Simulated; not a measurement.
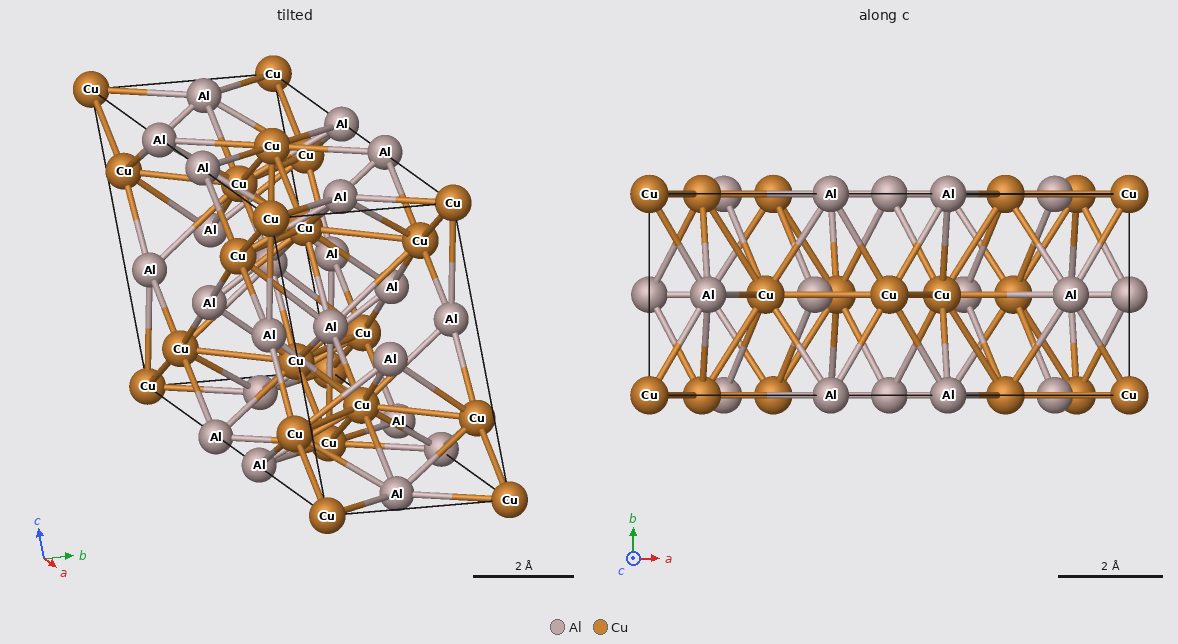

Structure drawing (ball-and-stick), viewed slightly off an axis and along the c axis. The frame is the conventional unit cell; atoms at its boundary are shown with their periodic copies.

AlCu, space group C2/m (No. 12), a = 11.07 Å, b = 3.90 Å, c = 6.38 Å, α = 90.00°, β = 122.98°, γ = 90.00°.

The calculation used DFT PBEsol, scalar-relativistic, plane waves, PAW, with a 420 eV plane-wave basis, k-points about 0.17 Å⁻¹ apart, Gaussian smearing of 0.15 eV, no spin polarisation.

Predict the gap.

Answer. A metal: bands cross the Fermi level.

State the hydrostatic pressure.

Answer. The computed pressure is 30.9 GPa (compressed: it would expand). The stress isn't hydrostatic: its largest component is 39.7 GPa in size.

The model was built from a structure as deposited in the Crystallography Open Database. The cell was then strained or its atoms displaced on purpose. A calculation with the program used it as input.

At this level of theory the run's own cell isn't at rest (compressed, at 31 GPa), so its distances can differ from those at equilibrium, the more so the softer the solid.

Timing: the PBEsol single point behind this (10 atoms in its input) took 36 s of wall time on 2 threads of virtual AMD Turin (Zen 5), with a peak memory of 1.4 GiB. The command was `dft run input.yaml --threads 2 --pin off --max-ram 5120MiB --backend cpu --events-out ev --progress --plain --runs-dir out`. The host was shared with other jobs. The program was a development build.
